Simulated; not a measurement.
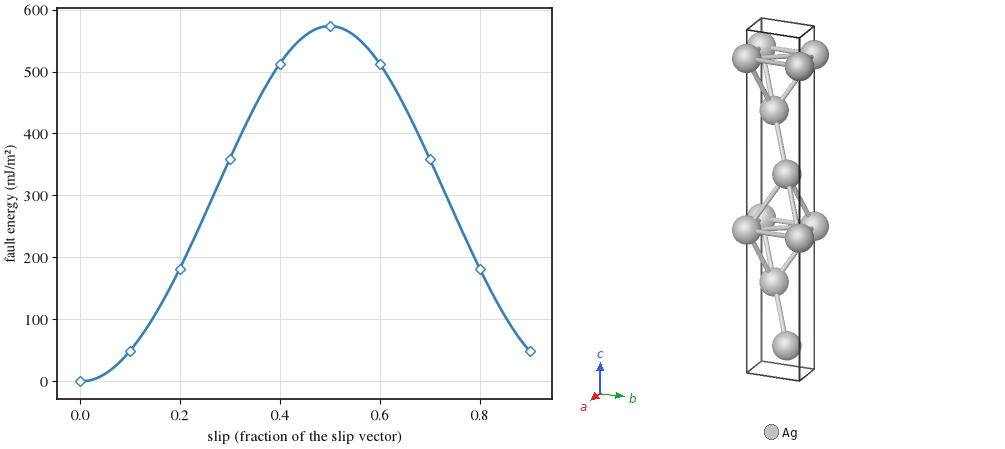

Plotted: fault energy against slip for Ag, space group Fm-3m (No. 225). The cell is drawn beside the plot.

The given structure:
```xyz
6
Lattice="2.0431 -2.0431 0.0000 2.0431 0.0000 -2.0431 8.1724 8.1724 8.1724" Properties=species:S:1:pos:R:3 pbc="T T T"
Ag    3.4050   -0.6812   -0.6812
Ag    7.4912    7.4912    7.4912
Ag    3.4050    1.3619    1.3619
Ag    7.4912    3.4050    3.4050
Ag    3.4050    3.4050    3.4050
Ag    7.4912    5.4481    5.4481
```

Computed with an electronic-structure code: rigid slide of a crystal across a plane by tilting cell vector c, one fault a cell, unrelaxed, by plane-wave density functional theory with PAW datasets, free energies less that of the undisturbed cell; scalar-relativistic. Level: PBEsol, no spin polarisation.

- wave cutoff: 420 eV
- k mesh: 18×18×4
- occupations: Gaussian
- smearing width: 0.15 eV
- k shift: (0, 0, 0) (mesh steps)
- start: as given
- height of the cut: 0 (fraction of cell vector c)
- slip vector: (1, 0) (multiples of cell vectors a and b)

The points at slip 0.6, 0.7, 0.8 and 0.9 follow from computed ones by symmetry.

From this curve and the settings, what does the calculation give for the shear traction at the same points?

The shear traction goes from 0.00 GPa at slip 0.0 to −3.30 GPa at 0.9, not monotonically, with a high of 6.17 GPa at 0.3 and a low of −6.17 GPa at 0.7.

| slip (fraction of the slip vector) | shear traction (GPa) |
| --- | --- |
| 0.0 | 0.00 |
| 0.1 | 3.30 |
| 0.2 | 5.69 |
| 0.3 | 6.17 |
| 0.4 | 4.04 |
| 0.5 | −0.01 |
| 0.6 | −4.04 |
| 0.7 | −6.17 |
| 0.8 | −5.69 |
| 0.9 | −3.30 |

Note: reference crystal is not relaxed.

Run times: 6 of the runs behind this (PBEsol single point; inputs of 6 atoms) needed 17 s to 2.2 min of wall time each (median 2 min), on 2 threads of Arm Neoverse V1 or Arm Neoverse V2. Launch command: `dft run input.yaml --threads 2 --pin off --max-ram 5120MiB --backend cpu --events-out ev --progress --plain --runs-dir out`. The hosts were shared, so the times are rough. The program was a development build.
